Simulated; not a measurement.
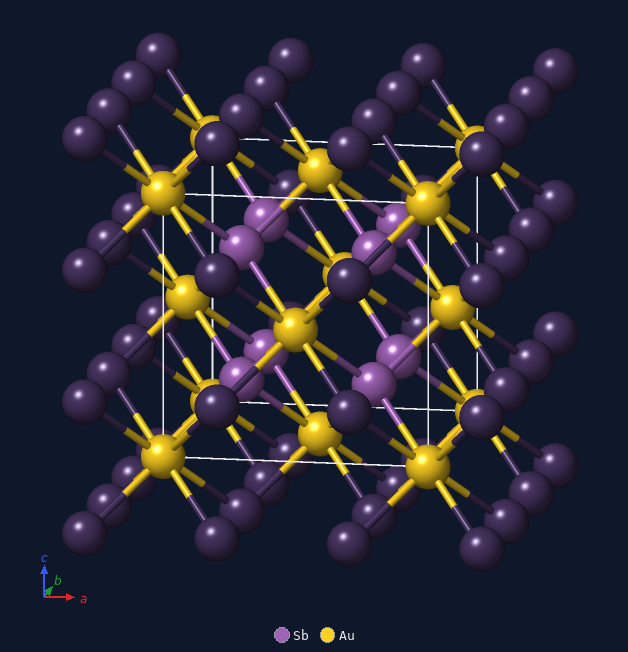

We look at a ball-and-stick model of the crystal slightly off an axis. The conventional unit cell is outlined; an atom on or near a face, edge or corner is repeated at each equivalent position. Periodic images bonded to atoms of the box are shown as well, in fainter colours.

Sb₂Au, antifluorite, space group Fm-3m (No. 225), a = 6.881 Å, b = 6.881 Å, c = 6.881 Å, α = 90.00°, β = 90.00°, γ = 90.00°. The structure comes from a structure as deposited in the Crystallography Open Database. Earlier steps of the study may have refined or changed the cell and positions. It was the input of a calculation with the program.

This one geometry was computed with an electronic-structure code (DFT, plane waves, PAW) at four levels of theory: PBEsol, r2SCAN, PBE and PBE with spin-orbit coupling.

Which level gives the highest pressure at this volume, and what does that say about its equilibrium volume?

Highest: PBE (0.0 GPa) and PBE with spin-orbit coupling (-0.2 GPa), which points to the largest equilibrium volume. Lowest, with the smallest volume: PBEsol (-3.5 GPa). Levels within 0.5 GPa of each other can't be told apart.

How does the band gap change with the level of theory?

All levels give a metal.

Collect the results in a table.

| level | cutoff (eV) | k-mesh of the run's cell | gap (eV) | pressure (GPa) |
| --- | --- | --- | --- | --- |
| PBEsol | 420 | 10×10×10 | metal | -3.5 |
| r2SCAN | 500 | 10×10×10 | metal | -1.4 |
| PBE | 420 | 10×10×10 | metal | 0.0 |
| PBE with spin-orbit coupling | 420 | 10×10×10 | metal | -0.2 |

Gaps are taken on the k-mesh, the band path or extra points of each run.

Wall-clock times with 3 atoms in the input: PBE single point, 41 s; PBEsol single point, 42 s; r2SCAN single point, 59 s; PBE single point with spin-orbit coupling, 2 min. They ran on one thread of Arm Neoverse V1. Launch command: `dft run input.yaml --threads 1 --pin off --max-ram 2560MiB --backend cpu --events-out ev --progress --plain --runs-dir out`. The times give a sense of scale, and aren't a controlled comparison. The hosts were shared, and the program was a development build.
